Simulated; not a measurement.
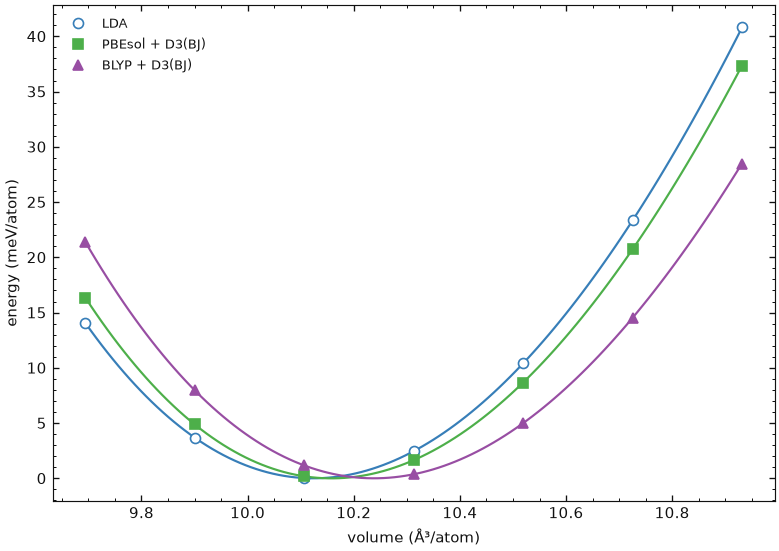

The picture above shows the energy against volume, with one curve for each functional, for SiC (space group P6_3mc).

Calculation: plane-wave DFT, no spin polarisation; energies at scaled volumes of the given cell, shape and fractions fixed, counted from the fit's minimum, third-order Birch-Murnaghan fit. All runs: no spin polarisation.

```tsv
setting	value
k mesh	10×10×3
occupations	Fermi–Dirac
smearing width	0.05 eV
```

Settings that differ: LDA: density cutoff 3900 eV, wave cutoff 780 eV, potentials JTH-PAW-LDA; PBEsol + D3(BJ): density cutoff 1680 eV, wave cutoff 420 eV, potentials built-in PAW; BLYP + D3(BJ): density cutoff 1680 eV, wave cutoff 420 eV, potentials built-in PAW.

Question: Order the curves by fitted equilibrium volume, smallest first.

Answer: LDA 10.124, PBEsol + D3(BJ) 10.158, BLYP + D3(BJ) 10.238 Å³/atom.

Keep in mind: the functional was run on potentials made for another functional (BLYP + D3(BJ)); the atomic fractions, and in a volume scan the shape, are frozen while scaling, which makes layered, chain and framework solids too stiff.

Time and hardware: 24 timed runs behind this (inputs of 8 atoms) took 1.5 to 31 s of wall time each (median 1.9 s), on 2 threads of Intel Xeon Platinum 8581C (Emerald Rapids). The hosts were shared with other jobs. The program was a development build.
